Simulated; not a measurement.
Pr2SeO2, space group P-3m1 (No. 164), a = 4.011 Å, b = 4.011 Å, c = 7.055 Å, α = 90.00°, β = 90.00°, γ = 120.00°

```json
{"site": "Pr", "Wyckoff": "2d", "x": "0.3333", "y": "0.6667", "z": "0.2880"}
{"site": "Se", "Wyckoff": "1a", "x": "0.0000", "y": "0.0000", "z": "0.0000"}
{"site": "O", "Wyckoff": "2d", "x": "0.3333", "y": "0.6667", "z": "0.6253"}
```

Source: a calculation's input that goes back to an entry of the Crystallography Open Database (an earlier step may have relaxed or displaced it).

Question: Describe the coordination of Pr.

Answer: PrO4Se3: a slightly distorted capped octahedron (coordination number 7, S = 0.94; next best capped trigonal prism, S = 2.6). Bonds: 1 × Pr–O 2.38 Å, 3 × Pr–O 2.40 Å and 3 × Pr–Se 3.08 Å. The next neighbour, not counted, lies at 3.78 Å.

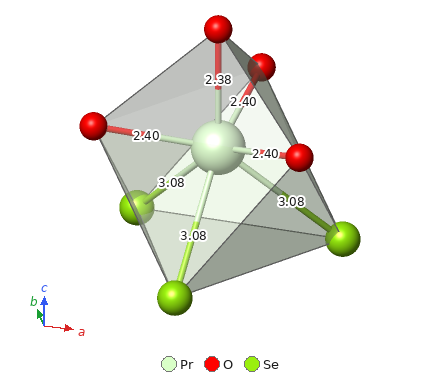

The polyhedron about Pr. The shape measure S (0 to 100) is the computed least-squares distance from an ideal polyhedron; S = 0 means ideal.

The run behind this (5 atoms in its input) took 5.9 min (wall time) on 2 threads (processor not recorded). The program was a development build.
